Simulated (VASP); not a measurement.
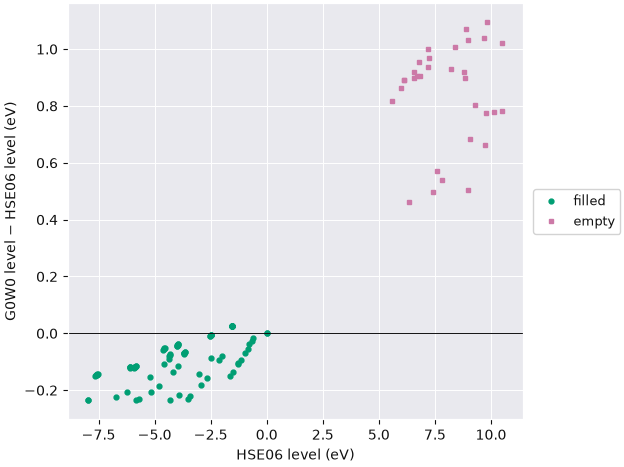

Change of each level from HSE06 to G0W0 against its HSE06 energy, both sets counted from their own valence top.

System: BN, space group R3m, 2 atoms in the primitive cell; a = 2.502 Å, c = 10.119 Å (hexagonal axes). Starting point: HSE06, VASP PAW PBE potentials, release 64 (N_GW, B_GW), no spin polarisation, no spin-orbit coupling, 6×6×6 k mesh, 450 eV cutoff, Gaussian smearing of 0.01 eV (VASP 6.6.1). Many-body step: G0W0 with GW iterations 1, cutoff of the response function 120 eV, frequency points 50 and empty bands 54.

> What does G0W0 do to the gap?

Over the k points that were corrected, the smallest gap goes from 5.58 eV in HSE06 ((−0.33, 0.33, 0.00) to F) to 6.40 eV in G0W0 ((−0.33, 0.33, 0.00) to F), a change of +0.82 eV (+15 %).

> Is the correction a rigid shift of the empty levels?

Counted from the valence top, the lowest empty level moves by +0.89 eV at (−0.33, 0.33, 0.00), +0.82 eV at F and +0.90 eV at L; over the 32 points that were corrected the shifts run from +0.46 to +1.10 eV: a spread of 0.64 eV on a mean of 0.86 eV, so one scissor shift doesn't describe this level. The top filled level also moves against the valence top, by −0.23 eV at (−0.33, 0.33, 0.33).

> What are the quasiparticle weights at the band edges?

The quasiparticle weight (renormalisation factor) lies between 0.79 and 0.86 for the top filled and first empty levels.

| k point | HSE06 direct gap (eV) | G0W0 direct gap (eV) |
| --- | --- | --- |
| (−0.33, 0.33, 0.00) | 6.13 | 7.02 |
| F | 6.86 | 7.78 |
| L | 7.37 | 8.30 |

The k mesh is coarse (spacing up to 0.49 Å⁻¹), so the values aren't converged, least of all with exact exchange. Bands, screening cutoff and mesh are small and nothing is extrapolated, so the quasiparticle values aren't converged. The PAW data sets were made with another functional. The usual form of BN is layered hexagonal. The cell was derived from a database entry in an earlier step, so it needn't be the measured one.

Run time: the VASP run behind this (2 atoms in its input) took 21 min on one MPI rank of Intel Xeon Platinum 8259CL (Skylake/Cascade Lake). Launch command: `mpirun -np 1 vasp_std > vasp.out`. The host was shared with other jobs, which can slow a run.
